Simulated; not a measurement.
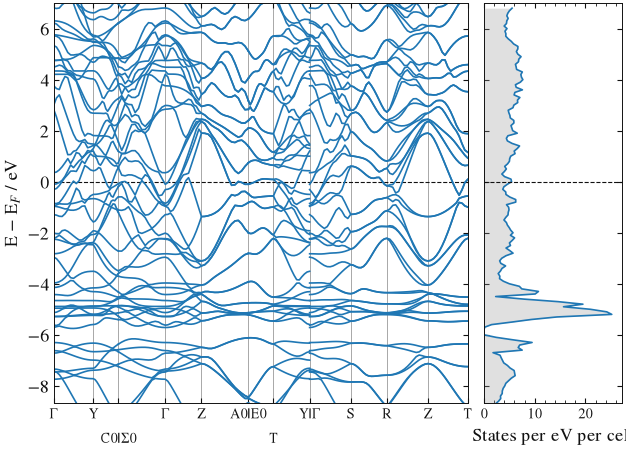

Band structure and density of states. Energies are counted from the Fermi level.

**Which system does the plot belong to?**
A. Sn$_{4}$Au, space group Ccce, 10 atoms in the cell; PBE
B. BAs, space group F-43m (No. 216), 2 atoms in the cell; LDA
C. Al$_{2}$O$_{3}$, space group R3m (No. 160), 5 atoms in the cell; r2SCAN

A. A metal: 5 bands cross the Fermi level along this path. At Y the nearest levels lie 0.50 eV below and 0.43 eV above the Fermi level. The density of states at the Fermi level is about 4.7 per eV and cell (mean within 0.25 eV), or 0.47 per atom.

Computed with an electronic-structure code: DFT PBE, scalar-relativistic, plane waves, PAW, no spin polarisation, 6×6×6 k mesh.

Spin-orbit coupling is left out, which matters for Au.

Cost: 3 timed runs behind this took 40 s to 3.5 min of wall time each, on 1 to 2 threads of Intel Xeon Platinum 8259CL (Skylake/Cascade Lake) or Intel Xeon at 2.7 GHz. Shared hosts; development build.
